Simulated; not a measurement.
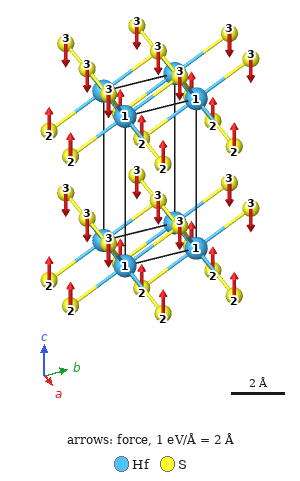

Starting geometry of solid HfS2 (set up in P-3m1) with the computed forces as red arrows. A ball-and-stick model of the cell of the calculation, seen slightly off an axis.

These are results of an electronic-structure code, DFT PBE+D3(BJ), scalar-relativistic, plane waves, PAW; settings changed, not measurements.

Input file:
```yaml
crystal:
  lattice:
    - [3.7140387295, 0.0, 0.0]
    - [-1.8570193647, 3.2164518903, 0.0]
    - [0.0, 0.0, 5.9434993811]
  atoms:
    - { symbol: Hf, position: [0.0, 0.0, 0.0] }
    - { symbol: S, position: [0.6666666667, 0.3333333333, 0.7549261813] }
    - { symbol: S, position: [0.3333333333, 0.6666666667, 0.2450738187] }
basis:
  ecutwfc: 420
kpoints:
  mp_grid: { grid: [12, 12, 6] }
hamiltonian:
  xc: pbe
  dispersion: d3bj
scf:
  occupations: { method: gaussian, width: 0.02 }
  algorithm: direct_min
output:
  forces: true
  eigenvalues: true
  stress: true
relax:
  adjacent_minimum: "off"
  f_tol: 0.008
  max_steps: 40
```

Command:
```bash
dft run input.yaml --threads 1 --pin off --max-ram 2560MiB --backend cpu --events-out ev --progress --plain --runs-dir out
```

### What follows when this structure is relaxed?

It isn't relaxed: the largest force vector, on S atoms, is 0.48 eV/Å. The atoms end up moving mostly along the starting forces (cosine between the two patterns 1.00). The largest moves, 0.044 Å, are those of S2 and S3. S3 goes along −c. Hf stays in place. The cell stays as it was. Near-neighbour distances that change, for instance: Hf1–S2 2.592 → 2.568 Å. The space group stays P-3m1 (No. 164). Over 2 accepted moves (4 points after the start) the energy falls by 7.1 meV per atom. The largest force component goes from 0.48 to 0.00098 eV/Å. The line search rejected the trial step at point 1 of the run. 1 step only repeated the SCF at the same geometry.

Time and hardware: the run behind this (3 atoms in its input) took 25 s (wall time) on one thread of AMD EPYC 9R45 (Zen 5), with a peak memory of 0.69 GiB. The host was shared, so the time is rough. The program was a development build.
